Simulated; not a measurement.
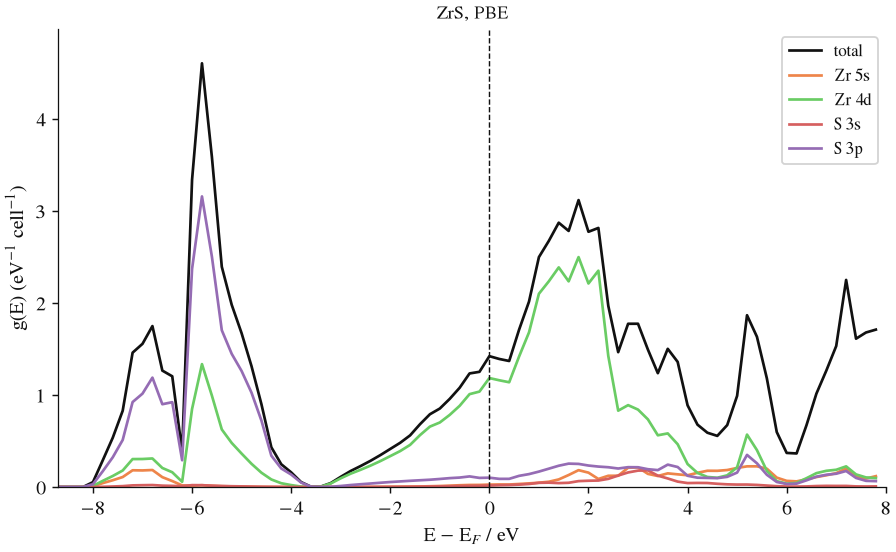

Describe the figure.

Density of states of ZrS, space group Fm-3m, 2 atoms in the cell. Level of theory: DFT, PBE, PAW with the program's default frozen-core files, scalar-relativistic, no spin polarisation, 11×11×11 k mesh, 420 eV cutoff, Fermi-Dirac smearing of 0.05 eV. Energies are counted from the Fermi level. The partial curves are projected on Löwdin-orthogonalised atomic shells.

It is a metal. The density of states at the Fermi level is about 1.4 per eV and cell (mean within 0.25 eV), or 0.68 per atom. By projected weight, the states within 0.3 eV of the Fermi level are Zr 4d (90 %). Over the range shown, the centre of the Zr 4d weight lies 0.4 eV above the Fermi level, and about 30 % of the shell is filled. The tallest peak in the window is at −5.8 eV; by projected weight it is S 3p (70 %) and Zr 4d (30 %).

Cost: the run behind this (2 atoms in its input) needed 14 s of wall time on one thread (processor not recorded). The program was a development build.
